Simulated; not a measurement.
# Field-gradient calculation, with input and output: Zr3N4 (part 1 of 2)

- system: Zr3N4 (I-43d, 14 atoms in the cell)
- method: DFT, PBE, plane waves, PAW, no spin polarisation

The structure derives from an entry of the Crystallography Open Database. Figures and captions count atoms from 1; the log counts them from 0 in places.

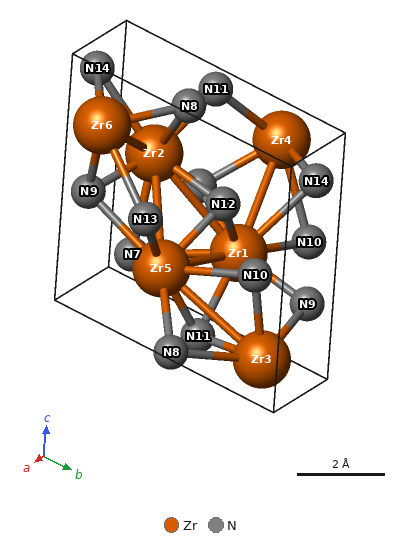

The structure as given in the input (ball-and-stick view of the cell of the calculation, seen slightly off an axis; atoms are numbered from 1 in the order of the input).

Summary

- outcome: converged
- space group (tolerance 0.01 Å): I-43d (220)
- electrons treated: 112
- free energy: −28195.7610 eV
- Fermi energy: 16.230 eV
- gap on the k-point mesh: 0.69 eV
- pressure: 7.63 GPa
- field gradient V_zz (10²¹ V/m²): Zr 14.01, Zr 14.01, Zr 14.01, Zr 14.01, Zr 14.01, Zr 14.01, N 0.89, N 0.89 (the first 8 of 14 sites)
- largest force (length of the vector): 0.319 eV/Å
- hardware: 1 thread of Intel Xeon (Granite Rapids), 128 GiB of memory available, shared host
- wall time: 8.7 s
- peak memory: 0.49 GiB

Settings noted for this run: scf.occupations.width = null, scf.occupations.method = "tetrahedron_uncorrected". The program warns: the field gradients leave out spin–orbit coupling. The cell is under a pressure of 7.6 GPa at this level, so it is not at its volume of zero pressure.

Input file
```yaml
crystal:
  lattice:
    - [-3.37, 3.37, 3.37]
    - [3.37, -3.37, 3.37]
    - [3.37, 3.37, -3.37]
  atoms:
    - { symbol: Zr, position: [0.25, 0.625, 0.375] }
    - { symbol: Zr, position: [0.375, 0.25, 0.625] }
    - { symbol: Zr, position: [0.75, 0.875, 0.125] }
    - { symbol: Zr, position: [0.125, 0.75, 0.875] }
    - { symbol: Zr, position: [0.625, 0.375, 0.25] }
    - { symbol: Zr, position: [0.875, 0.125, 0.75] }
    - { symbol: "N", position: [0.126, 0.126, 0.126] }
    - { symbol: "N", position: [0.874, 0.5, 0.0] }
    - { symbol: "N", position: [0.5, 0.0, 0.374] }
    - { symbol: "N", position: [0.0, 0.874, 0.5] }
    - { symbol: "N", position: [0.374, 0.5, 0.0] }
    - { symbol: "N", position: [0.626, 0.626, 0.626] }
    - { symbol: "N", position: [0.0, 0.374, 0.5] }
    - { symbol: "N", position: [0.5, 0.0, 0.874] }
kpoints:
  mp_grid: { grid: [6, 6, 6] }
scf:
  occupations: { method: tetrahedron_uncorrected }
hamiltonian:
  xc: pbe
  pseudopotentials: { kind: paw }
output:
  forces: true
  stress: true
  populations: true
  efg:
    quadrupole_moments_barn: { Zr: -0.176, "N": 0.02044 }
    contact_densities: true
  write_density: true
  write_potential: true
  elf: true
  volumetric_format: npy
```

Launched with:
```bash
dft run input.yaml --threads 1 --pin off --max-ram 2560MiB --backend cpu --events-out ev --progress --plain --runs-dir out
```

The program's output
```
Zr: output.efg is read without spin–orbit coupling, which moves field gradients at and beside such atoms by some per cent and up to a factor of two; PAW files take it under magnetization.noncollinear and magnetization.spin_orbit
Engine: dft, x86_64-unknown-linux-gnu
Pseudopotentials: kind: paw
Pseudopotential: Zr, paw, valence charge 12, recommended cutoff 420 eV (normal), Zr.paw
Pseudopotential: N, paw, valence charge 5, recommended cutoff 420 eV (normal), N.paw
Functional definition: PBE
  parameter kappa = 0.804
  parameter beta = 0.06672455060314922
  exchange = pbe_x(kappa = kappa, mu = beta*pi^2/3)
  correlation = pbe_c(beta = beta)
Crystal: 14 atoms, lattice volume = 153.091 Å³
Basis set: ecut = 420 eV, 3043 PW (Γ), exchange–correlation on 80×80×80 points (8 copies of the dense FFT grid, shifted against one another)
Bands: 70, of which v1, the nominal top of the filled ones, is band 56 counted from 1 (55 counted from 0)
Symmetry: 24 space group operations
Space group: I-43d (ITA 220), of the structure as read, at distance tolerance 5.3e-5 Å
k-points: 16 of 216 (time reversal used)
Non-local potential: Zr, projectors of the file, l = 0: 3, l = 1: 2, l = 2: 2, l = 3: 2
Non-local potential: N, projectors of the file, l = 0: 2, l = 1: 2, l = 2: 1
PAW form: soft (Blöchl's): semilocal exchange-correlation on the pseudo side does not see the compensation charge
PAW one-centre angular grid: Zr, 590 points (default); XC on 64 Gauss nodes
PAW one-centre angular grid: N, 110 points (default); XC on 64 Gauss nodes
Initial density: superposition of atomic densities (neutral atoms: chi_scale 0, normalization atom), corrected by the library's trained network
Initial wavefunctions: pseudopotential atomic-orbital guess
Functional: x = pbe(κ = 0.804, μ = 0.2195149727645171), c = pbe(β = 0.06672455060314922)
SCF iter   1: F=—  HF=-28195.761150 eV  |F-HF|=—  |Δ(HF+E_count)|=         —  Δρ=4.03e-3  dr2=7.74e-3  ethr=1.77e-3  ⟨swp⟩=5.1  Hψ=4037  notcnv=0  defer=37
preconditioner: auto → Resta (q_TF=auto, 2.590 Å⁻¹)  ε∞=4.2  [insulator: Δε(μ)=0.700 eV  Ē_g=16.718 eV  n_scr=42 (ndim 8)  ℏωp=30.0 eV  f_vac=0.000  ε∞_Penn≈4.2]
SCF iter   2: F=—  HF=-28195.759263 eV  |F-HF|=—  |Δ(HF+E_count)|=   1.89e-3  Δρ=2.18e-3  dr2=1.97e-3  ethr=6.91e-6  ⟨swp⟩=2.1  Hψ=2283  notcnv=0  defer=135
SCF iter   3: F=—  HF=-28195.761027 eV  |F-HF|=—  |Δ(HF+E_count)|=   1.76e-3  Δρ=6.92e-4  dr2=6.07e-4  ethr=1.76e-6  ⟨swp⟩=2.0  Hψ=1586  notcnv=0  defer=135
SCF iter   4: F=—  HF=-28195.761020 eV  |F-HF|=—  |Δ(HF+E_count)|=   7.04e-6  Δρ=1.30e-4  dr2=1.35e-5  ethr=5.42e-7  ⟨swp⟩=2.0  Hψ=1586  notcnv=0  defer=135
SCF iter   5: F=—  HF=-28195.760970 eV  |F-HF|=—  |Δ(HF+E_count)|=   5.02e-5  Δρ=2.56e-5  dr2=5.67e-7  ethr=1.21e-8  ⟨swp⟩=2.3  Hψ=1736  notcnv=0  defer=135
SCF iter   6: F=-28195.760970 eV  HF=-28195.760970 eV  |F-HF|=6.18e-9  |Δ(HF+E_count)|=   2.36e-7  Δρ=7.63e-6  dr2=4.40e-8  ethr=8.93e-11  ⟨swp⟩=11.3  Hψ=7058  notcnv=0
SCF 1 converged in 6 iterations: F = -28195.760970 eV  dr2 = 4.40e-8
  greatest PAW one-centre occupation: 0.995 electrons in one spin orbital (limit 2), on the Zr atom at site 5 (counted from 0), in its partial waves of l = 0
```

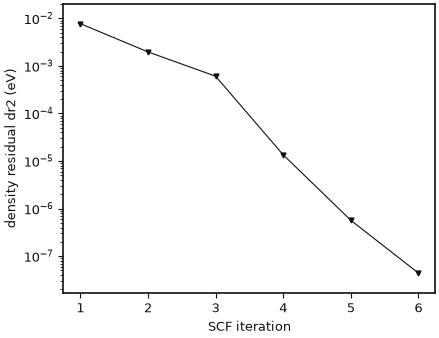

Convergence of the self-consistent field: density residual dr2 against the SCF iteration. The residual falls at every step.

```
SCF converged after 6 iterations
Free energy (F): -28195.760970 eV
Harris-Foulkes:  -28195.760970 eV  (|F-HF|=6.18e-9)
Internal energy: -28195.760970 eV  (E = F + TS)
E sigma→0 (E₀):  -28195.760970 eV
Fermi energy:    16.229956 eV
--- Per-component energies (eV) ---
  E_band       = -86.783334
  E_kinetic    = 3071.166880
  E_local      = -3854.960860  (includes V_loc(G=0)·N_el)
  E_nonlocal   = 825.080607
  E_hartree    = 1139.056818
  E_xc         = -1469.100300
  E_vxc        = -1781.328338  (∫ρ·V_xc dr)
  E_paw        = -18734.540735  (= ΣΔE_a)
  E_vpaw       = -624.846580  (= ΣTr[D̂ρ^β])
  E_aug_tail   = 0.000930  (compensation charges beyond the density's cutoff)
  E_ewald      = -9172.464309
  E_smearing   = -0.000000  (= −TS)
  E_closure    = 0.000000  (closes the sum)
  Σ components = -28195.760970   (vs F -28195.760970, Δ=0.00e0)
--- Forces (eV/Å), atoms counted from 1 ---
  atom   1  Zr     0.00000000     0.00000000     0.00000000
  atom   2  Zr     0.00000000     0.00000000    -0.00000000
  atom   3  Zr     0.00000000    -0.00000000     0.00000000
  atom   4  Zr     0.00000000    -0.00000000    -0.00000000
  atom   5  Zr     0.00000000    -0.00000000    -0.00000000
  atom   6  Zr    -0.00000000     0.00000000    -0.00000000
  atom   7  N      0.18411161     0.18411161     0.18411161
  atom   8  N      0.18411161    -0.18411161    -0.18411161
  atom   9  N     -0.18411161    -0.18411161     0.18411161
  atom  10  N     -0.18411161     0.18411161    -0.18411161
  atom  11  N      0.18411161    -0.18411161    -0.18411161
  atom  12  N      0.18411161     0.18411161     0.18411161
  atom  13  N     -0.18411161     0.18411161    -0.18411161
  atom  14  N     -0.18411161    -0.18411161     0.18411161
  max |Σ_I F_I| component: 1.11e-16 eV/Å
--- Stress (GPa, compression-positive) ---
        7.630428      -0.000000       0.000000
        0.000000       7.630428       0.000000
        0.000000       0.000000       7.630428
  P = ⅓ Tr σ = 7.6304 GPa (76.304 kbar)
--- PAW observables at the nuclei: V_zz in 10²¹ V/m², potentials from the cell's mean, atoms counted from 1 ---
  atom   1  Zr V_zz =   +14.008627   η = 0.0000   by run symmetry: allowed   C_q = -59.6160 MHz
            electrostatic potential = -5930.808364 V   contact ρ = 490522.733839 e/Å³
  atom   2  Zr V_zz =   +14.008627   η = 0.0000   by run symmetry: allowed   C_q = -59.6160 MHz
            electrostatic potential = -5930.808364 V   contact ρ = 490522.733839 e/Å³
  atom   3  Zr V_zz =   +14.008627   η = 0.0000   by run symmetry: allowed   C_q = -59.6160 MHz
            electrostatic potential = -5930.808364 V   contact ρ = 490522.733839 e/Å³
  atom   4  Zr V_zz =   +14.008627   η = 0.0000   by run symmetry: allowed   C_q = -59.6160 MHz
            electrostatic potential = -5930.808364 V   contact ρ = 490522.733839 e/Å³
  atom   5  Zr V_zz =   +14.008627   η = 0.0000   by run symmetry: allowed   C_q = -59.6160 MHz
            electrostatic potential = -5930.808364 V   contact ρ = 490522.733839 e/Å³
  atom   6  Zr V_zz =   +14.008627   η = 0.0000   by run symmetry: allowed   C_q = -59.6160 MHz
            electrostatic potential = -5930.808364 V   contact ρ = 490522.733839 e/Å³
  atom   7  N  V_zz =    +0.885466   η = 0.0000   by run symmetry: allowed   C_q = +0.4376 MHz
            electrostatic potential = -524.352504 V   contact ρ = 1415.387558 e/Å³
  atom   8  N  V_zz =    +0.885466   η = 0.0000   by run symmetry: allowed   C_q = +0.4376 MHz
            electrostatic potential = -524.352504 V   contact ρ = 1415.387558 e/Å³
  atom   9  N  V_zz =    +0.885466   η = 0.0000   by run symmetry: allowed   C_q = +0.4376 MHz
            electrostatic potential = -524.352504 V   contact ρ = 1415.387558 e/Å³
  atom  10  N  V_zz =    +0.885466   η = 0.0000   by run symmetry: allowed   C_q = +0.4376 MHz
            electrostatic potential = -524.352504 V   contact ρ = 1415.387558 e/Å³
  atom  11  N  V_zz =    +0.885466   η = 0.0000   by run symmetry: allowed   C_q = +0.4376 MHz
            electrostatic potential = -524.352504 V   contact ρ = 1415.387558 e/Å³
  atom  12  N  V_zz =    +0.885466   η = 0.0000   by run symmetry: allowed   C_q = +0.4376 MHz
            electrostatic potential = -524.352504 V   contact ρ = 1415.387558 e/Å³
  atom  13  N  V_zz =    +0.885466   η = 0.0000   by run symmetry: allowed   C_q = +0.4376 MHz
            electrostatic potential = -524.352504 V   contact ρ = 1415.387558 e/Å³
  atom  14  N  V_zz =    +0.885466   η = 0.0000   by run symmetry: allowed   C_q = +0.4376 MHz
            electrostatic potential = -524.352504 V   contact ρ = 1415.387558 e/Å³
--- Band table (eV; the first three rows and the last of 16) ---
  k-point 0: bands = ["-32.3618", "-32.2173", "-32.2173", "-32.2173", "-32.1689", "-32.1689", "-10.9275", "-10.9275", "-10.9275", "-10.8343", "-10.8343", "-10.8343", "-10.7275", "-10.3025", "-10.3025", "-10.3025", "-10.2420", "-10.2420", "-10.0084", "-10.0084", "-10.0084", "-10.0003", "-10.0003", "-10.0003", "0.9821", "1.9661", "3.4844", "3.4844", "3.4844", "3.5384", "3.5384", "3.5384", "10.5052", "10.5052", "10.5274", "10.5274", "10.5274", "11.4680", "11.4680", "11.8277", "12.8142", "12.8142", "12.8142", "13.6618", "13.6965", "13.6965", "13.6965", "14.4279", "14.4279", "14.4279", "14.9829", "14.9829", "14.9829", "16.2300", "16.2300", "16.2300", "16.9192", "16.9192", "17.7324", "17.7324", "17.7324", "19.6270", "19.6270", "19.6270", "20.7161", "20.7161", "20.7161", "21.0000", "21.0000", "21.0000"]
  k-point 1: bands = ["-32.3510", "-32.2235", "-32.2189", "-32.2184", "-32.1716", "-32.1687", "-10.9699", "-10.9596", "-10.8965", "-10.8662", "-10.7431", "-10.7429", "-10.6671", "-10.4154", "-10.3474", "-10.2997", "-10.1925", "-10.1464", "-10.1002", "-10.0494", "-10.0479", "-10.0164", "-9.9979", "-9.9871", "1.1723", "2.0523", "3.3272", "3.3500", "3.4070", "3.4484", "3.5372", "3.5534", "10.2224", "10.4329", "10.7624", "10.9205", "11.0418", "11.5803", "11.6299", "11.8378", "12.6916", "12.7686", "12.9068", "13.5064", "13.6300", "13.6330", "13.6552", "14.2617", "14.2960", "14.3550", "14.6458", "14.6723", "14.9174", "15.7576", "15.9908", "16.0986", "17.2948", "17.3582", "17.9799", "18.0482", "18.1309", "19.3480", "19.4450", "19.5042", "20.5759", "20.5875", "20.7131", "20.9865", "21.0453", "21.2655"]
```
